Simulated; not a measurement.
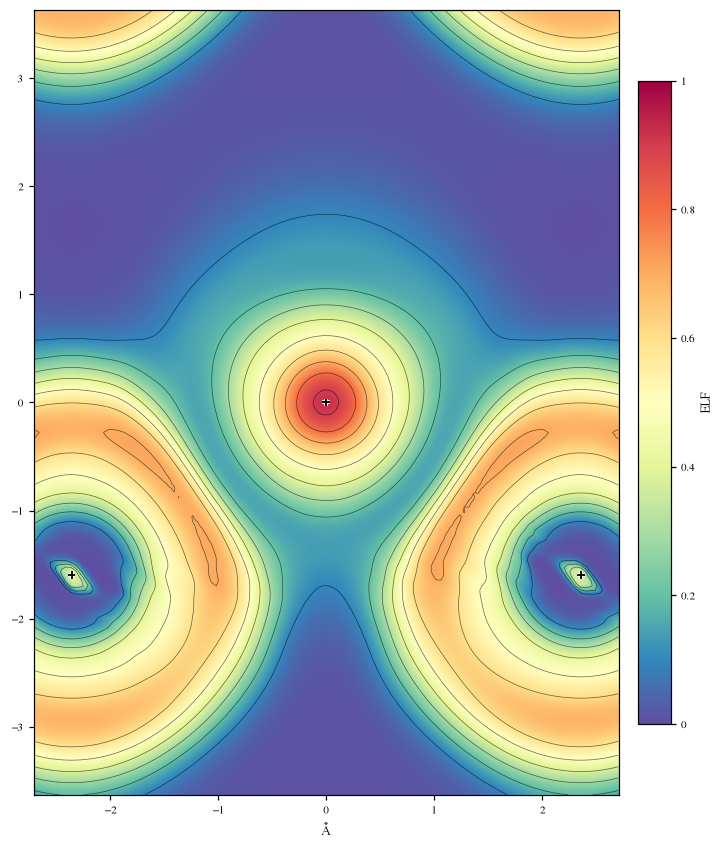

The ELF on a plane through atoms (crosses mark nuclei in the plane).

Computed with an electronic-structure code, DFT, HSE06, plane waves, PAW.

Candidates:
A. Ag₂O, a = 3.18 Å, b = 3.18 Å, c = 4.87 Å, α = 90.00°, β = 90.00°, γ = 120.00°. Space group P-3m1; started from the measured structure prototype, which need not be the ambient phase.
B. MgO, a = 3.34 Å, b = 3.34 Å, c = 4.81 Å, α = 90.00°, β = 90.00°, γ = 120.00°. Space group P6₃mc; started from the wurtzite prototype, which need not be the ambient phase; changed on purpose from its base cell (epitaxial xy strain +1.7%).
C. CdTe, a = 4.57 Å, b = 4.71 Å, c = 6.56 Å, α = 90.00°, β = 90.00°, γ = 90.00°. Space group Imm2; started from the zincblende prototype, which need not be the ambient phase; changed on purpose from its base cell (shear xy strain +3.2%).

Which candidate gave the map?

Answer. Candidate C: CdTe on the (100) plane of the conventional cell, which holds Cd and Te. Cd–Te (2.85 Å): the ELF peaks at about 0.70 in the valence shell of Te, 1.2 Å from its nucleus, and drops to about 0.15 between the two atoms.

Cost: 3 timed runs behind this (HSE06 single point; inputs of 2 to 4 atoms) took 13 to 21 s of wall time each, on 2 to 4 threads (processor not recorded). Launch command of the longest: `dft run input.yaml --threads 2 --pin off --max-ram 2211MiB --backend cpu --events-out ev --progress --plain --runs-dir out`. The program was a development build.
